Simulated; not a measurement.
```yaml
crystal:
  lattice:
    - [4.57856, 0.00000, 0.00000]
    - [0.00000, 5.16598, 0.00000]
    - [0.00000, 0.00000, 3.48974]
  atoms:
    - { symbol: Sn, position: [0.50000, 0.50000, 0.50000] }
    - { symbol: Sn, position: [0.00000, 0.00000, 0.00000] }
    - { symbol: O, position: [0.30707, 0.31096, 0.00000] }
    - { symbol: O, position: [0.80707, 0.18904, 0.50000] }
    - { symbol: O, position: [0.19293, 0.81096, 0.50000] }
    - { symbol: O, position: [0.69293, 0.68904, 0.00000] }
```

Space group Pnnm; a cell that goes back to a database of computed crystals (as listed there, or changed since), not necessarily the ambient phase; computed pressure about −23 GPa in this cell.

Theory: DFT LDA, scalar-relativistic, plane waves, PAW.

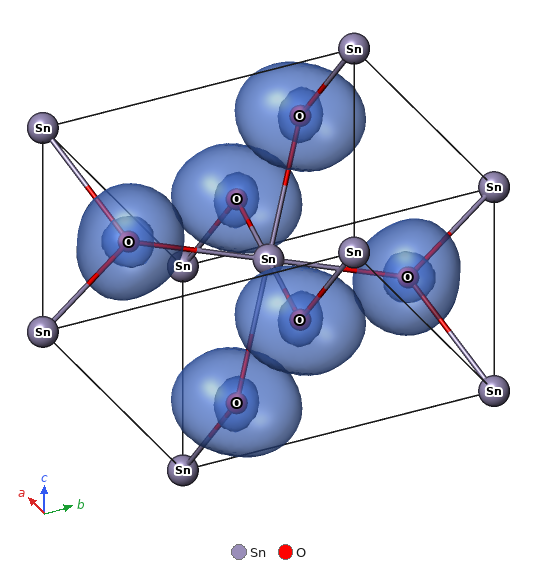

SnO2. Isosurface of the ELF at 0.7 (blue), seen at an oblique angle. Only the valence region is drawn (cores and ρ < 0.01 e/Å³ removed). Sticks mark near contacts.

In a PAW calculation such maps are meaningful between the atoms, not at the nuclei.

Identify the bonds, lone pairs and shells in this picture.

The surface consists of four regions wrapped around O (the valence shell of each), counted in one cell of 6 atoms. Any copies at cell faces, edges or corners count once.

Values along some short contacts:
Sn–O (2.13 Å): the ELF peaks at about 0.80 in the valence shell of O, 0.6 Å from its nucleus, and is about 0.25 at the midpoint (no shared electron pair shows on this line). Sn–O (2.19 Å): the ELF peaks at about 0.80 in the valence shell of O, 0.6 Å from its nucleus, and is about 0.25 at the midpoint; no localised pair shows between them.

Cost: the LDA relaxation behind this (6 atoms in its input) needed 34 s (wall time) on 2 threads of Intel Xeon Platinum 8375C (Ice Lake), with a peak memory of 0.61 GiB. Launch command: `dft run input.yaml --threads 2 --pin off --max-ram 4096MiB --backend cpu --events-out ev --progress --plain --runs-dir out`. The host was shared with other jobs. The program was a development build.
